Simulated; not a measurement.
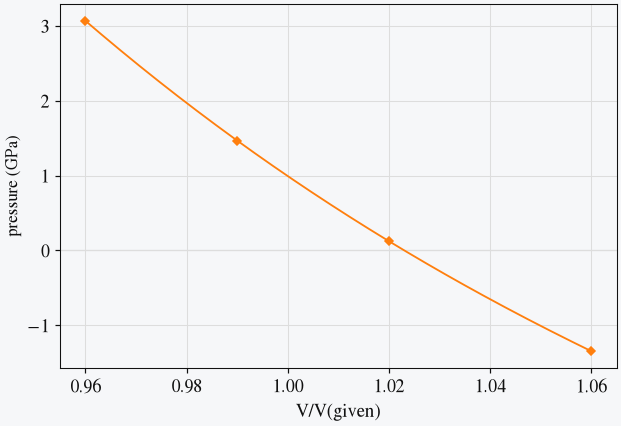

The picture above shows the pressure against V/V(given) for Sn, space group Fd-3m (No. 227).

Cell as given: a = 4.590 Å, b = 4.590 Å, c = 4.590 Å, α = 60.00°, β = 60.00°, γ = 60.00°; 2 atoms.

Calculation: periodic Kohn-Sham DFT of a crystal at fixed atoms, scaled to the stated factor times the given cell; pressure positive in compression. Level: PBEsol.

method all-electron PAW; relativity scalar; k mesh 11×11×11; occupations Fermi–Dirac; smearing width 0.05 eV; nucleus Gaussian.

V(given) is 34.19 Å³/atom.

Tabulate the plotted points.

```tsv
V/V(given)	pressure (GPa)
0.96	3.067
0.99	1.467
1.02	0.123
1.06	-1.346
```

Time and hardware: 4 timed runs behind this (inputs of 2 atoms) took 6.2 to 7.1 s of wall time each, on one thread of Arm Neoverse V2. The hosts were shared, and the program was a development build.
